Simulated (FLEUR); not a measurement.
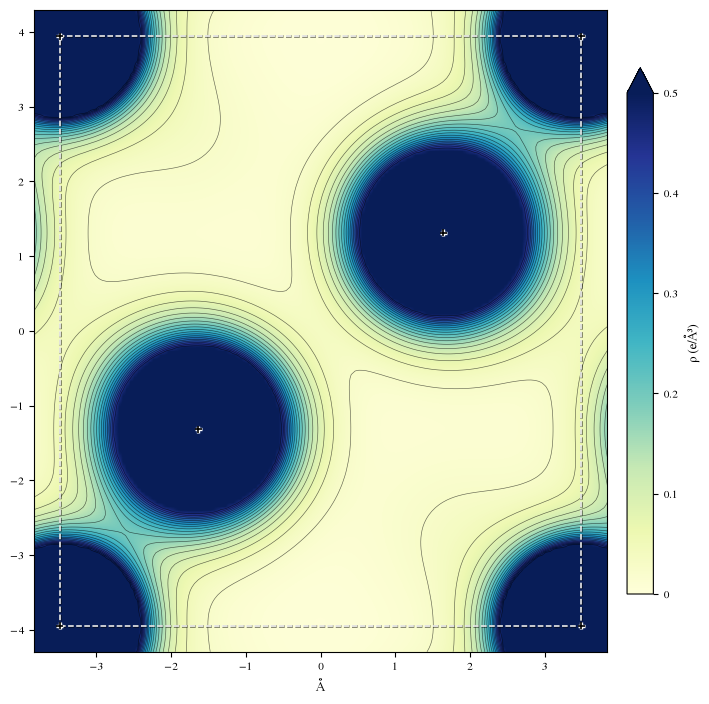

The total electron density on a plane through atoms (crosses mark nuclei in the plane).

Method: Kohn-Sham DFT of a periodic cell, PBE, all-electron in FLEUR MaX-R8.1 (later development tree).

Candidates:
A. CsI, a = 7.81 Å, b = 7.81 Å, c = 7.81 Å, α = 90.00°, β = 90.00°, γ = 90.00°. Space group Fm-3m; a cell that goes back to a database of computed crystals (as listed there, or changed since), not necessarily the ambient phase.
B. PbI2, a = 4.55 Å, b = 4.55 Å, c = 6.98 Å, α = 90.00°, β = 90.00°, γ = 120.00°. Space group P-3m1.
C. MnPd, a = 2.88 Å, b = 2.88 Å, c = 3.58 Å, α = 90.00°, β = 90.00°, γ = 90.00°. Space group P4/mmm; spin-polarised.

**Which system is this?**

Candidate B: PbI2 on the (110) plane of the conventional cell, which holds Pb and I. Pb–I (3.21 Å): the density is about 0.21 e/Å³ at the midpoint.

Cost: 3 timed runs behind this (PBE single point; inputs of 2 to 3 atoms) took 2.2 to 6.2 min of wall time each, on one thread of Arm Neoverse V1 or Arm Neoverse V2. Launch command: `inpgen -f crystal.txt -profile fastHighL; fleur_MPI`. The hosts were shared with other jobs.
